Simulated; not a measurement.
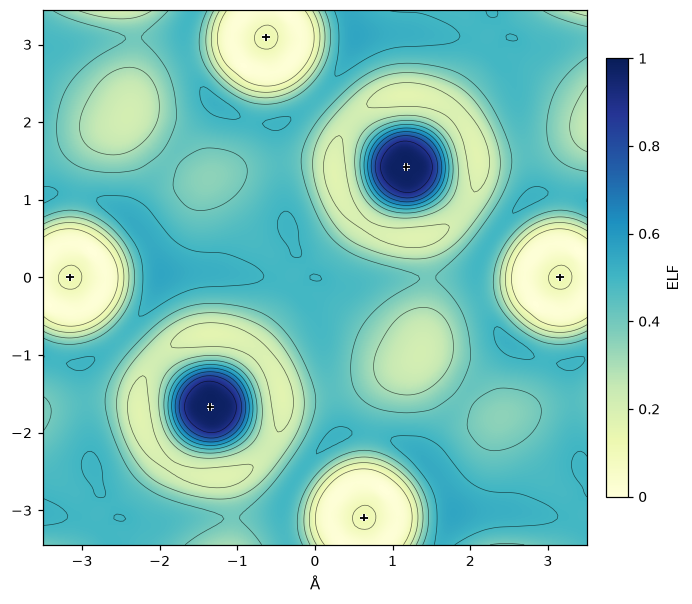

The electron localisation function on a plane through atoms (crosses mark nuclei in the plane).

Computed with DFT PBEsol, scalar-relativistic, plane waves, PAW.

Candidates:
A. AlCo, a = 5.65 Å, b = 5.65 Å, c = 2.82 Å, α = 90.00°, β = 90.00°, γ = 90.00°. Space group Cmmm; a cell that goes back to a database of computed crystals (as listed there, or changed since), not necessarily the ambient phase; not relaxed (largest force 0.9 eV/Å); computed without spin polarisation.
B. Ru, a = 4.25 Å, b = 4.66 Å, c = 4.66 Å, α = 120.00°, β = 90.00°, γ = 90.00°. Space group P6₃/mmc; a cell that goes back to a database of computed crystals (as listed there, or changed since), not necessarily the ambient phase; computed without spin polarisation.
C. FeCo3, a = 3.54 Å, b = 3.54 Å, c = 3.54 Å, α = 90.00°, β = 90.00°, γ = 90.00°. Space group Pm-3m; a cell that goes back to a database of computed crystals (as listed there, or changed since), not necessarily the ambient phase; computed pressure about −8 GPa in this cell; spin-polarised.

Which candidate gave the map?

Candidate A: AlCo on the (111) plane of the conventional cell, which holds Al and Co. Al–Co (2.46 Å): the ELF is about 0.40 at the midpoint.

Wall time of the runs: PBEsol single point (2 runs, 4 atoms), 35 to 40 s each on 1 to 2 threads; PBEsol cell relaxation (6 atoms), 2.2 min on one thread. They ran on Intel Xeon Platinum 8259CL (Skylake/Cascade Lake). Each time covers all that its run computed. The hosts were shared, and the program was a development build.
